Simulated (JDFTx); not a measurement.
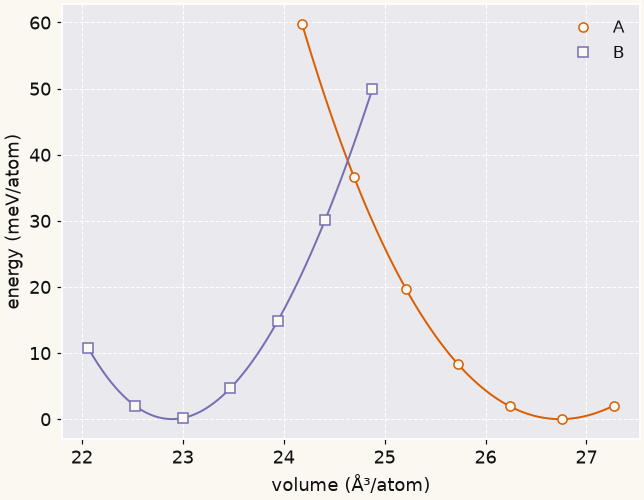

The figure compares two calculations of the energy against volume, each curve from its own zero. The first is for SnSe₂, space group P-3m1 (No. 164).

The cell holds 3 atoms.

Method: plane-wave DFT, no spin polarisation; energies at scaled volumes of the given cell, shape and fractions fixed, counted from the fit's minimum, third-order Birch-Murnaghan fit (JDFTx 1.7.0 (patched build)). Level: PBEsol.

```
       setting                                value
        k mesh                                8×8×5
   occupations                          Fermi–Dirac
smearing width                              0.05 eV
    potentials  PseudoDojo SR PBEsol 0.4.1 standard
   wave cutoff                              1170 eV
density cutoff                              9361 eV
```

In the second, Sn is replaced by Ta on all its sites, which gives TaSe₂ in the same structure. The second calculation uses k mesh 9×9×4.

### Which of A and B is the second calculation, and what did the change do?

B. The equilibrium volume falls from 26.74 to 22.89 Å³/atom (−14 %) and the bulk modulus rises from 64.6 to 107.3 GPa (+66 %).

For both, limits of the calculation: the atomic fractions, and in a volume scan the shape, are frozen while scaling, which makes layered, chain and framework solids too stiff.

V0 and the bulk modulus come from third-order Birch–Murnaghan fits.
